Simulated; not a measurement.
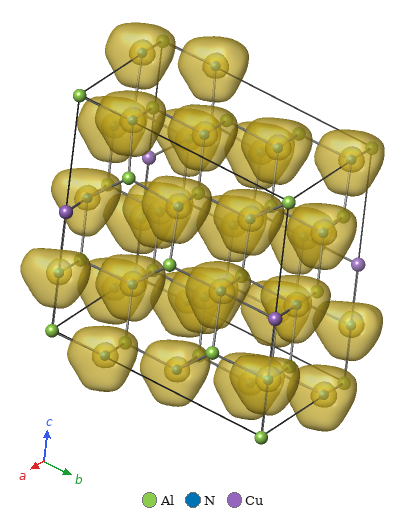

Al16CuN16 (cell with a defect). Isosurface of the ELF at 0.65 (yellow), seen at an oblique angle. Only the valence region is drawn (cores and ρ < 0.01 e/Å³ removed). Sticks mark near contacts.

Spin-polarised.

The calculation used DFT PBE, scalar-relativistic, plane waves, PAW.

Describe the localisation domains.

The surface consists of 16 regions on N in which the atom's valence shell and bonds are merged, counted in one cell of 33 atoms. Any copies at cell faces, edges or corners count once. Along the contacts the grid gives the following. Al–N (1.86 Å): the ELF peaks at about 0.85 between the atoms. Cu–N (1.98 Å): the ELF peaks at about 0.75 in the valence shell of N, 0.6 Å from its nucleus, and is about 0.20 at the midpoint.

Does the calculation make it a metal, or give it a gap?

It has no gap at the Fermi level in this calculation.

Cost: the PBE relaxation behind this (33 atoms in its input) took 16 s of wall time on 4 threads of Intel Xeon 6975P-C (Granite Rapids), with a peak memory of 1.2 GiB. The host was shared, so the time is rough. The program was a development build.
